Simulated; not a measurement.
## Run report: BePH$_{4}$NO$_{4}$, field-gradient calculation (part 1 of 2)

System: BePH$_{4}$NO$_{4}$ (44 atoms in the cell).
Method: DFT, PBE, plane waves, PAW, no spin polarisation.

The structure derives from a Materials Project entry. Figures and captions count atoms from 1; the log counts them from 0 in places.

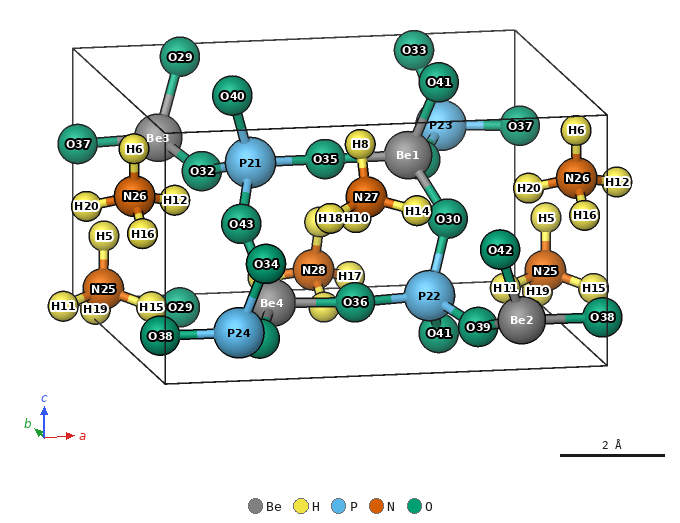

**Figure 1.** The structure (ball-and-stick view of the cell of the calculation, seen slightly off an axis; atoms are numbered from 1 in the order of the input).

## Input
```yaml
crystal:
  lattice:
    - [8.70990538, 0.0, 0.0]
    - [0.0, 8.58708058, 0.0]
    - [0.0, 0.0, 4.92650173]
  atoms:
    - { symbol: Be, position: [0.67353746, 0.59386656, 0.66274968] }
    - { symbol: Be, position: [0.82646254, 0.09386656, 0.16274968] }
    - { symbol: Be, position: [0.17353746, 0.90613344, 0.66274968] }
    - { symbol: Be, position: [0.32646254, 0.40613344, 0.16274968] }
    - { symbol: H, position: [0.01225926, 0.7218331, 0.34506754] }
    - { symbol: H, position: [0.98774074, 0.2781669, 0.84506754] }
    - { symbol: H, position: [0.51225926, 0.7781669, 0.34506754] }
    - { symbol: H, position: [0.48774074, 0.2218331, 0.84506754] }
    - { symbol: H, position: [0.50740984, 0.70938955, 0.0293902] }
    - { symbol: H, position: [0.49259016, 0.29061045, 0.5293902] }
    - { symbol: H, position: [0.902033, 0.63482145, 0.10225886] }
    - { symbol: H, position: [0.097967, 0.36517855, 0.60225886] }
    - { symbol: H, position: [0.402033, 0.86517855, 0.10225886] }
    - { symbol: H, position: [0.597967, 0.13482145, 0.60225886] }
    - { symbol: H, position: [0.09977433, 0.6255738, 0.08902444] }
    - { symbol: H, position: [0.99259016, 0.20938955, 0.5293902] }
    - { symbol: H, position: [0.59977433, 0.8744262, 0.08902444] }
    - { symbol: H, position: [0.40022567, 0.1255738, 0.58902444] }
    - { symbol: H, position: [0.00740984, 0.79061045, 0.0293902] }
    - { symbol: H, position: [0.90022567, 0.3744262, 0.58902444] }
    - { symbol: P, position: [0.3152768, 0.58485071, 0.66222284] }
    - { symbol: P, position: [0.6847232, 0.41514929, 0.16222284] }
    - { symbol: P, position: [0.8152768, 0.91514929, 0.66222284] }
    - { symbol: P, position: [0.1847232, 0.08485071, 0.16222284] }
    - { symbol: "N", position: [0.00453861, 0.69134106, 0.14470198] }
    - { symbol: "N", position: [0.99546139, 0.30865894, 0.64470198] }
    - { symbol: "N", position: [0.49546139, 0.19134106, 0.64470198] }
    - { symbol: "N", position: [0.50453861, 0.80865894, 0.14470198] }
    - { symbol: O, position: [0.23280255, 0.9545094, 0.96516277] }
    - { symbol: O, position: [0.73591235, 0.46309138, 0.44941337] }
    - { symbol: O, position: [0.73674548, 0.76418729, 0.58254189] }
    - { symbol: O, position: [0.23674548, 0.73581271, 0.58254189] }
    - { symbol: O, position: [0.76408765, 0.96309138, 0.94941337] }
    - { symbol: O, position: [0.23591235, 0.03690862, 0.44941337] }
    - { symbol: O, position: [0.48855988, 0.60762156, 0.65576543] }
    - { symbol: O, position: [0.51144012, 0.39237844, 0.15576543] }
    - { symbol: O, position: [0.98855988, 0.89237844, 0.65576543] }
    - { symbol: O, position: [0.01144012, 0.10762156, 0.15576543] }
    - { symbol: O, position: [0.76325452, 0.26418729, 0.08254189] }
    - { symbol: O, position: [0.26408765, 0.53690862, 0.94941337] }
    - { symbol: O, position: [0.73280255, 0.5454906, 0.96516277] }
    - { symbol: O, position: [0.76719745, 0.0454906, 0.46516277] }
    - { symbol: O, position: [0.26719745, 0.4545094, 0.46516277] }
    - { symbol: O, position: [0.26325452, 0.23581271, 0.08254189] }
kpoints:
  mp_grid: { grid: [1, 1, 2] }
scf:
  occupations: { method: cold, width: 0.01 }
hamiltonian:
  xc: pbe
  pseudopotentials: { kind: paw }
output:
  forces: true
  stress: true
  populations: true
  efg:
    quadrupole_moments_barn: { Be: 0.05288, H: 0.00285783, "N": 0.02044, O: -0.02558 }
    contact_densities: true
```

Run as:
```bash
dft run input.yaml --threads 1 --pin off --max-ram 2560MiB --backend cpu --events-out ev --progress --plain --runs-dir out
```

## Log
```
Engine: dft, x86_64-unknown-linux-gnu
Pseudopotentials: kind: paw
Pseudopotential: Be, paw, valence charge 2, recommended cutoff 420 eV (normal), Be.paw
Pseudopotential: H, paw, valence charge 1, recommended cutoff 420 eV (normal), H.paw
Pseudopotential: P, paw, valence charge 5, recommended cutoff 420 eV (normal), P.paw
Pseudopotential: N, paw, valence charge 5, recommended cutoff 420 eV (normal), N.paw
Pseudopotential: O, paw, valence charge 6, recommended cutoff 420 eV (normal), O.paw
Functional definition: PBE
  parameter kappa = 0.804
  parameter beta = 0.06672455060314922
  exchange = pbe_x(kappa = kappa, mu = beta*pi^2/3)
  correlation = pbe_c(beta = beta)
Crystal: 44 atoms, lattice volume = 368.466 Å³
Basis set: ecut = 420 eV, 7201 PW (Γ), exchange–correlation on 120×120×72 points (8 copies of the dense FFT grid, shifted against one another)
Bands: 124, of which v1, the nominal top of the filled ones, is band 80 counted from 1 (79 counted from 0)
Symmetry: 4 space group operations
Space group: Pna21 (ITA 33), of the structure as read, at distance tolerance 7.2e-5 Å
k-points: 2
Non-local potential: Be, projectors of the file, l = 0: 2, l = 1: 2, l = 2: 1
Non-local potential: H, projectors of the file, l = 0: 2, l = 1: 1
Non-local potential: P, projectors of the file, l = 0: 2, l = 1: 2, l = 2: 2
Non-local potential: N, projectors of the file, l = 0: 2, l = 1: 2, l = 2: 1
Non-local potential: O, projectors of the file, l = 0: 2, l = 1: 2, l = 2: 1
PAW form: soft (Blöchl's): semilocal exchange-correlation on the pseudo side does not see the compensation charge
PAW one-centre angular grid: Be, 110 points (default); XC on 64 Gauss nodes
PAW one-centre angular grid: H, 110 points (default); XC on 64 Gauss nodes
PAW one-centre angular grid: P, 110 points (default); XC on 64 Gauss nodes
PAW one-centre angular grid: N, 110 points (default); XC on 64 Gauss nodes
PAW one-centre angular grid: O, 110 points (default); XC on 64 Gauss nodes
Initial density: superposition of atomic densities (neutral atoms: chi_scale 0, normalization atom), corrected by the library's trained network
Initial wavefunctions: pseudopotential atomic-orbital guess
Functional: x = pbe(κ = 0.804, μ = 0.2195149727645171), c = pbe(β = 0.06672455060314922)
SCF iter   1: F=—  HF=-14291.253141 eV  |F-HF|=—  |Δ(HF+E_count)|=         —  Δρ=2.32e-3  dr2=1.67e-2  ethr=1.77e-3  ⟨swp⟩=7.5  Hψ=1332  notcnv=0  defer=26
preconditioner: auto → Resta (q_TF=auto, 2.374 Å⁻¹)  ε∞=2.9  [insulator: Δε(μ)=5.411 eV  Ē_g=17.866 eV  σ=0.010 eV  W_gap=1.00  n_scr=78 (ndim 8)  ℏωp=24.5 eV  f_vac=0.095  D(μ)=0.00/eV (n_scr^D=0)  ε∞_Penn≈2.9]
SCF iter   2: F=—  HF=-14291.246103 eV  |F-HF|=—  |Δ(HF+E_count)|=   7.04e-3  S|Δr|=    0.00e0  Δρ=1.19e-3  dr2=3.48e-3  ethr=1.04e-5  ⟨swp⟩=3.0  Hψ=471  notcnv=0  defer=74
SCF iter   3: F=—  HF=-14291.245509 eV  |F-HF|=—  |Δ(HF+E_count)|=   5.94e-4  S|Δr|=    0.00e0  Δρ=4.60e-4  dr2=8.35e-4  ethr=2.17e-6  ⟨swp⟩=2.0  Hψ=304  notcnv=0  defer=74
SCF iter   4: F=—  HF=-14291.245526 eV  |F-HF|=—  |Δ(HF+E_count)|=   1.74e-5  S|Δr|=    0.00e0  Δρ=1.33e-4  dr2=5.51e-5  ethr=5.22e-7  ⟨swp⟩=2.0  Hψ=304  notcnv=0  defer=74
SCF iter   5: F=—  HF=-14291.244830 eV  |F-HF|=—  |Δ(HF+E_count)|=   6.96e-4  S|Δr|=    0.00e0  Δρ=4.60e-5  dr2=5.44e-6  ethr=3.44e-8  ⟨swp⟩=2.0  Hψ=294  notcnv=0  defer=74
SCF iter   6: F=—  HF=-14291.244834 eV  |F-HF|=—  |Δ(HF+E_count)|=   4.40e-6  S|Δr|=    0.00e0  Δρ=2.16e-5  dr2=1.26e-6  ethr=3.40e-9  ⟨swp⟩=2.0  Hψ=334  notcnv=0  defer=74
SCF iter   7: F=-14291.244834 eV  HF=-14291.244834 eV  |F-HF|=7.34e-8  |Δ(HF+E_count)|=   3.06e-8  S|Δr|=    0.00e0  Δρ=5.39e-6  dr2=7.39e-8  ethr=6.25e-11  ⟨swp⟩=14.5  Hψ=1735  notcnv=0
SCF 1 converged in 7 iterations: F = -14291.244834 eV  dr2 = 7.39e-8
  greatest PAW one-centre occupation: 0.865 electrons in one spin orbital (limit 2), on the O atom at site 42 (counted from 0), in its partial waves of l = 0
```

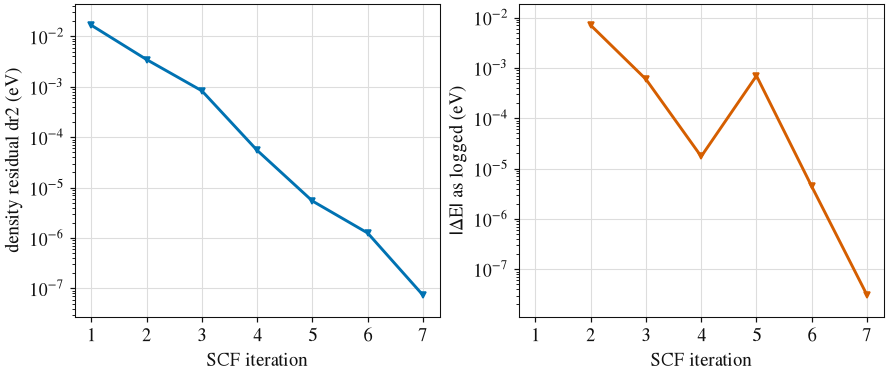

**Figure 2.** Convergence of the self-consistent field: density residual dr2 and size of the energy change against the SCF iteration. The residual falls at every step.

```
SCF converged after 7 iterations
Stability not checked: this state was not tested for a lower state beside it, because cold or Methfessel-Paxton smearing, or corrected tetrahedra, fill the levels in a way that the test cannot read (fill_not_monotonic; see scf.lower_state_search)
Free energy (F): -14291.244834 eV
Harris-Foulkes:  -14291.244834 eV  (|F-HF|=7.34e-8)
Internal energy: -14291.244834 eV  (E = F + TS)
E sigma→0 (E₀):  -14291.244834 eV
Fermi energy:    5.389759 eV
Step filling:    the computed levels leave a gap of 5.4238 eV = 542.4 smearing widths at the electron count; against every level under it full and every level over it empty, smearing changes F+E_penalty+E_count by +0.00e0 meV and its σ→0 estimate by +0.00e0 meV
--- Per-component energies (eV) ---
  E_band       = -778.775475
  E_kinetic    = 4012.075243
  E_local      = -9721.957492  (includes V_loc(G=0)·N_el)
  E_nonlocal   = 1122.396872
  E_hartree    = 3432.712004
  E_xc         = -1903.680471
  E_vxc        = -2341.849172  (∫ρ·V_xc dr)
  E_paw        = -5579.779347  (= ΣΔE_a)
  E_vpaw       = -714.876574  (= ΣTr[D̂ρ^β])
  E_aug_tail   = 0.021440  (compensation charges beyond the density's cutoff)
  E_ewald      = -5653.033084
  E_smearing   = -0.000000  (= −TS)
  E_closure    = 0.000000  (closes the sum)
  Σ components = -14291.244834   (vs F -14291.244834, Δ=0.00e0)
--- Forces (eV/Å), atoms counted from 1 ---
  atom   1  Be     0.04518518    -0.01774809    -0.01178309
  atom   2  Be    -0.04518518    -0.01774809    -0.01178309
  atom   3  Be     0.04518518     0.01774809    -0.01178309
  atom   4  Be    -0.04518518     0.01774809    -0.01178309
  atom   5  H      0.00948935     0.08030639     0.24809215
  atom   6  H     -0.00948935    -0.08030639     0.24809215
  atom   7  H      0.00948935    -0.08030639     0.24809215
  atom   8  H     -0.00948935     0.08030639     0.24809215
  atom   9  H      0.00136036    -0.21443187    -0.14937455
  atom  10  H     -0.00136036     0.21443187    -0.14937455
  atom  11  H     -0.22941182    -0.14459426    -0.06051530
  atom  12  H      0.22941182     0.14459426    -0.06051530
  atom  13  H     -0.22941182     0.14459426    -0.06051530
  atom  14  H      0.22941182    -0.14459426    -0.06051530
  atom  15  H      0.20353949    -0.14596499    -0.07805944
  atom  16  H     -0.00136036    -0.21443187    -0.14937455
  atom  17  H      0.20353949     0.14596499    -0.07805944
  atom  18  H     -0.20353949    -0.14596499    -0.07805944
  atom  19  H      0.00136036     0.21443187    -0.14937455
  atom  20  H     -0.20353949     0.14596499    -0.07805944
  atom  21  P      0.00525700    -0.03353579     0.03826283
  atom  22  P     -0.00525700     0.03353579     0.03826283
  atom  23  P      0.00525700     0.03353579     0.03826283
  atom  24  P     -0.00525700    -0.03353579     0.03826283
  atom  25  N      0.00886598    -0.01790784     0.02942240
  atom  26  N     -0.00886598     0.01790784     0.02942240
  atom  27  N     -0.00886598    -0.01790784     0.02942240
  atom  28  N      0.00886598     0.01790784     0.02942240
  atom  29  O      0.24420928    -0.54802040    -0.41902733
  atom  30  O      0.27954607     0.14573639     0.64009969
  atom  31  O     -0.34869612    -0.61175503    -0.21798906
  atom  32  O     -0.34869612     0.61175503    -0.21798906
  atom  33  O     -0.27954607     0.14573639     0.64009969
  atom  34  O      0.27954607    -0.14573639     0.64009969
  atom  35  O      0.71946201     0.16674002    -0.01916694
  atom  36  O     -0.71946201    -0.16674002    -0.01916694
  atom  37  O      0.71946201    -0.16674002    -0.01916694
  atom  38  O     -0.71946201     0.16674002    -0.01916694
  atom  39  O      0.34869612    -0.61175503    -0.21798906
  atom  40  O     -0.27954607    -0.14573639     0.64009969
  atom  41  O      0.24420928     0.54802040    -0.41902733
  atom  42  O     -0.24420928     0.54802040    -0.41902733
  atom  43  O     -0.24420928    -0.54802040    -0.41902733
  atom  44  O      0.34869612     0.61175503    -0.21798906
  max |Σ_I F_I| component: 1.55e-4 eV/Å
--- Stress (GPa, compression-positive) ---
        5.687303      -0.000000      -0.000000
       -0.000000       5.837921      -0.000000
       -0.000000      -0.000000       5.735612
  P = ⅓ Tr σ = 5.7536 GPa (57.536 kbar)
```

The run behind this (44 atoms in its input) took 7.2 s of wall time on one thread of Intel Xeon 6975P-C (Granite Rapids). The host was shared with other jobs. The program was a development build.
